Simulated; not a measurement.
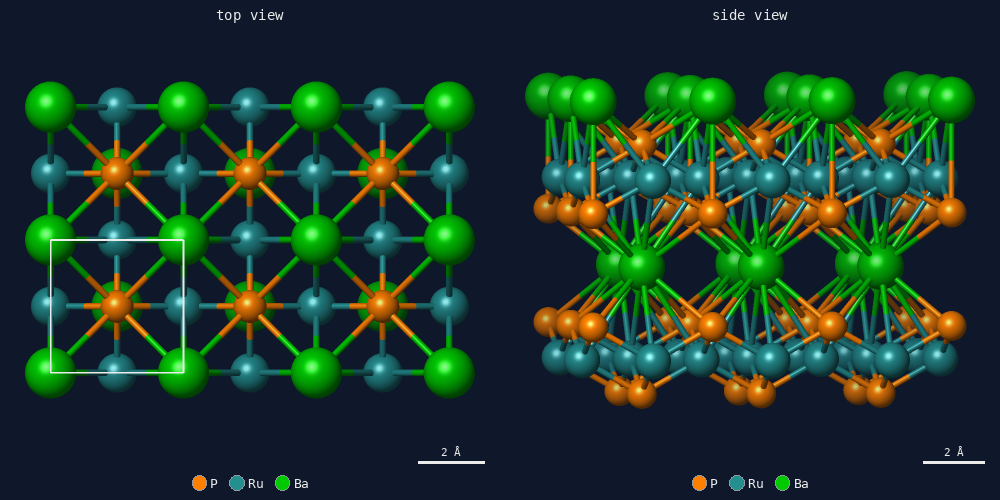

BaP2Ru2(001) (I4/mmm bulk, the cell from a database of computed structures, not from a measurement, 8 atomic planes (those closer than 0.6 Å count as one), 10 Å, Ba-terminated), seen from above and from the side.

Computed with an electronic-structure code, DFT LDA, scalar-relativistic, plane waves, PAW. Cutoff 420 eV, 15 × 15 k-points, Gaussian smearing 0.05 eV, dipole correction. The slab is a cut without reconstruction beyond its cell, at the source's lattice constants, with its lower half held fixed and the rest relaxed. No spin polarisation. The run warns that the functional's potential is rough in the thin density of the vacuum, where the tip is; weak contrasts and barriers may feel it.

Tersoff–Hamann simulation (s-wave tip); biases are sample biases. Bias windows are sharp sums over the levels of the k mesh.

```
CELL_PARAMETERS angstrom
4.03674 0.00000 0.00000
0.00000 4.03674 0.00000
0.00000 0.00000 28.36158
ATOMIC_POSITIONS crystal
P 0.50000 0.50000 0.31733
Ru 0.50000 0.00000 0.35716
Ru 0.00000 0.50000 0.35716
P 0.00000 0.00000 0.39699
Ba 0.50000 0.50000 0.46566
P 0.00000 0.00000 0.52980
Ru 0.00000 0.50000 0.56854
Ru 0.50000 0.00000 0.56854
P 0.50000 0.50000 0.60947
Ba 0.00000 0.00000 0.66166
```

> What does a constant-current image at a set point of 6.1 × 10⁻⁴ e/Å³ show at −2.00 V?

The brightest spots lie over the P atoms 1.5 Å below the top plane; the darkest points are over the top Ba atoms. The corrugation is 12 pm at a mean tip height of 4.0 Å. So weak a contrast (12 pm) depends on the k-mesh and on the tip.

> Describe the constant-current image at a set point of 2.4 × 10⁻⁴ e/Å³ at a sample bias of +0.25 V.

The brightest spots lie over the P atoms 1.5 Å below the top plane; the darkest points are over the top Ba atoms. The corrugation is 6 pm at a mean tip height of 5.0 Å. So weak a contrast (6 pm) depends on the k-mesh and on the tip.

The computed images, with the atoms seen from above drawn over one corner (deeper ones smaller):

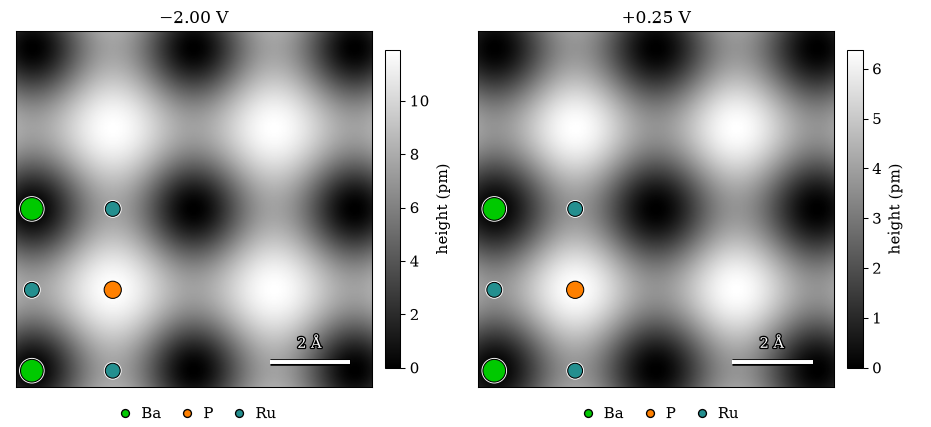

Timing: of two timed runs behind this (inputs of 10 atoms), the shorter took 91 s of wall time and the longer 2 min, on one thread of Intel Xeon 6975P-C (Granite Rapids). Of these: LDA relaxation, 91 s. Launch command: `dft run input.yaml --threads 1 --pin off --max-ram 2211MiB --backend cpu --events-out ev --progress --plain --runs-dir out`. The hosts were shared with other jobs. The program was a development build.
